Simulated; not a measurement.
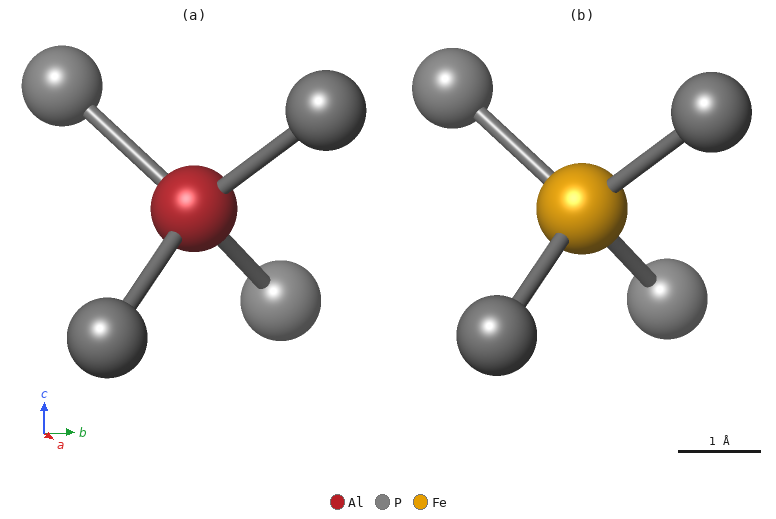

Left: perfect AlP. Right: the same region with one point defect, after relaxing the atoms in a supercell of 32 sites. Style: ball-and-stick. Shown: the atoms within 3.3 Å of one point, slightly off an axis.

Computed with DFT PBE, scalar-relativistic, plane waves, PAW. Settings: plane-wave cutoff 420 eV; k-point mesh 2 × 2 × 2; occupations gaussian; smearing width 0.01 eV; mesh shifted by (0.5, 0.5, 0.5); collinear spin. The cell is small and the k-mesh coarse, so the numbers are rough. A uniform background neutralises the charged cell. The axes drawn are those of the host's conventional cell.

> What kind of defect was made?

An aluminium atom is replaced by iron.

The charge state of the cell is −1.

> How does the lattice respond?

In the host the Al atom has 4 P at 2.38 Å; the Fe atom ends with 4 P at 2.34 Å. Of the host's atoms, a phosphorus atom moves furthest from its site, by 0.04 Å.

Wall-clock times with 32 atoms in the input, where recorded: PBE single point, 3.9 s; PBE relaxation, 58 s. They ran on 4 threads of Arm Neoverse V1. Each time covers all that its run computed. The machines were shared, and the program was a development build.
